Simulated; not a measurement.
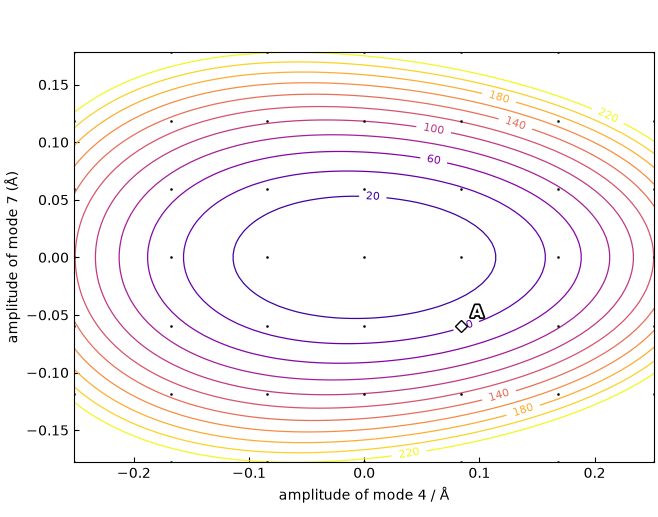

SnO₂ (P4_2/mnm, No. 136; 6 atoms in the cell). The energy is mapped over two normal modes frozen in (zone-centre modes of the 6-atom cell of this scan). Coordinates scanned: (1) amplitude of mode 4 (110 cm⁻¹), largest displacement; (2) amplitude of mode 7 (220 cm⁻¹), largest displacement. Nothing is relaxed (the cell and all other modes fixed). The grid has 7 × 7 points; 34 points were computed and 15 follow by symmetry. Points are written as (first, second). All energies are given in meV per cell relative to the lowest grid point. All numbers below come from an electronic-structure code, DFT PBE, scalar-relativistic, plane waves, PAW. Settings: cutoff 520 eV, k-mesh 6×6×8 in the order of the run's cell vectors, gaussian smearing 0.05 eV, no spin polarisation.

The picture shows contour lines labelled in meV (none above 220), dots at the grid points, the point A. Between grid points the surface is interpolated.

**Which way does the force act at A, and how strong is it?**

A, at (0.084 Å, −0.059 Å), is not a stationary point. The computed force is 290 meV for each Å towards smaller values of the first coordinate and 940 meV for each Å towards larger values of the second coordinate.

PAW datasets: the set soft_1.

The run behind this (6 atoms in its input) took 16 min on 2 threads of Arm Neoverse N1. Command: `dft run input.yaml --threads 2 --pin off --max-ram 4096MiB --backend cpu --events-out ev --progress --plain --runs-dir out`. The host was shared, so the time is rough. The program was a development build.
